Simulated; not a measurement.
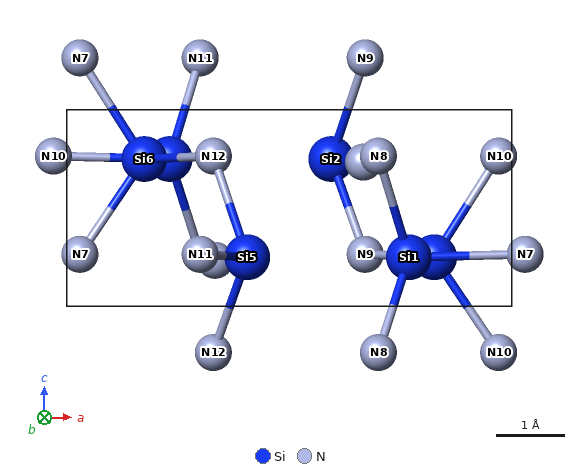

Starting structure of a crystal of Si3N4 (set up in P6_3) (coarse preliminary run). A ball-and-stick model of the cell of the calculation, seen along the b axis.

These are results of DFT PBE+D3(BJ), scalar-relativistic, plane waves, PAW, not measurements.

The input:
```yaml
crystal:
  lattice:
    - [7.595, 0.0, 0.0]
    - [-3.7975, 6.5774629417, 0.0]
    - [0.0, 0.0, 2.9023]
  atoms:
    - { symbol: Si, position: [0.7687, 0.1744, 0.25] }
    - { symbol: Si, position: [0.5943, 0.7687, 0.75] }
    - { symbol: Si, position: [0.8256, 0.5943, 0.25] }
    - { symbol: Si, position: [0.2313, 0.8256, 0.75] }
    - { symbol: Si, position: [0.4057, 0.2313, 0.25] }
    - { symbol: Si, position: [0.1744, 0.4057, 0.75] }
    - { symbol: "N", position: [0.0297, 0.3295, 0.265] }
    - { symbol: "N", position: [0.7002, 0.0297, 0.765] }
    - { symbol: "N", position: [0.6705, 0.7002, 0.265] }
    - { symbol: "N", position: [0.9703, 0.6705, 0.765] }
    - { symbol: "N", position: [0.2998, 0.9703, 0.265] }
    - { symbol: "N", position: [0.3295, 0.2998, 0.765] }
    - { symbol: "N", position: [0.3333333333, 0.6666666667, 0.2344] }
    - { symbol: "N", position: [0.6666666667, 0.3333333333, 0.7344] }
basis:
  ecutwfc: 420
kpoints:
  mp_grid: { grid: [3, 3, 8] }
hamiltonian:
  xc: pbe
  dispersion: d3bj
scf:
  occupations: { method: gaussian, width: 0.1 }
output:
  forces: true
  stress: true
  eigenvalues: true
relax:
  adjacent_minimum: "off"
  f_tol: 0.05
  max_steps: 80
  cell: { stress_tol: 0.5 }
```

Run as
```bash
dft run input.yaml --threads 4 --pin off --max-ram 10240MiB --backend cpu --events-out ev --progress --plain --runs-dir out
```

> Predict the outcome.

The largest moves relative to the cell, 1.19 Å, are those of N13 and N14. N14 goes along −c. Largest moves by element: N 1.19 Å, Si 0.22 Å. The volume changes by +0.9 %, with a = b 7.595 → 7.620 Å (+0.3 %), c 2.902 → 2.910 Å (+0.3 %). Near-neighbour distances that change, for instance: Si1–N14 2.287 → 3.387 Å, Si1–N14 (another image) 2.229 → 1.732 Å, Si1–N8 1.699 → 1.739 Å, Si1–N8 (another image) 1.772 → 1.739 Å. New near contacts form, among them: Si1–N14 (2.23 → 1.73 Å), Si2–N13 (2.23 → 1.73 Å), Si3–N14 (2.23 → 1.73 Å), Si4–N13 (2.23 → 1.73 Å). Bond angles that change, for instance: Si4–N11–Si5 125.4° → 123.1°, Si4–N11–Si5 120.9° → 123.1°. The space group (tolerance 0.01 Å) goes from P6_3 (No. 173) to P6_3/m (No. 176). After 11 accepted moves (12 points after the start) the energy has fallen by 715 meV per atom. The largest force component goes from 2.2 to 0.027 eV/Å. Pressure: −6.36 GPa at the start and 0.05 GPa at the end. The SCF was repeated once at an unchanged geometry on a basis and grid sized afresh for the cell, which shifted the energy by 0.3 meV per atom at most. Cost: 83 s on 4 threads of Intel(R) Xeon(R) Processor @ 2.50GHz (Skylake/Cascade Lake), on a shared host, peak memory 0.53 GiB.

After the run, drawn alike:

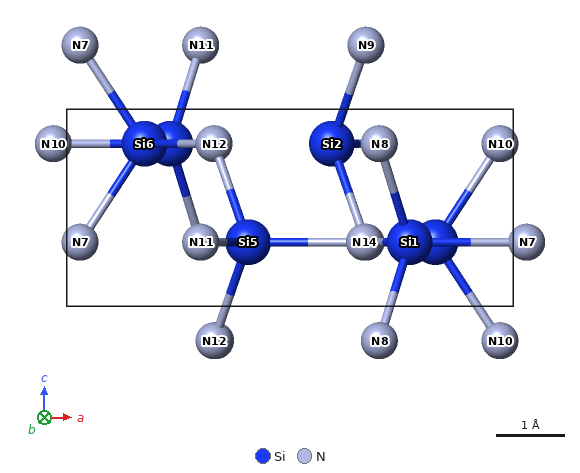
